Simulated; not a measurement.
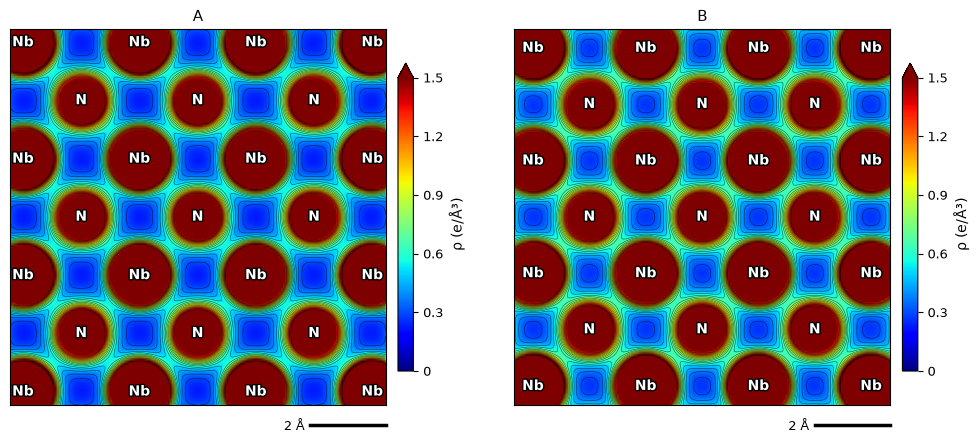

NbN. The valence pseudo-density of two cells that differ in size, on the (110) plane of each (indices in the axes of the calculation cell), at one length scale and on one colour scale: A has 10.5 Å³ an atom and B 9.5.

Method: DFT PBEsol, scalar-relativistic, plane waves, PAW.

What changes from the larger cell to the smaller?

From the larger cell to the smaller, the shortest Nb–N contact goes from 2.19 to 2.12 Å, and the density at its midpoint from 0.56 to 0.65 e/Å³; the pressure goes from 0.0 to 40 GPa.

Run times: two timed runs behind this (PBEsol cell relaxation; inputs of 2 atoms) took 15 s of wall time each, on one thread of Arm Neoverse V1 or Arm Neoverse V2. The hosts were shared, and the program was a development build.
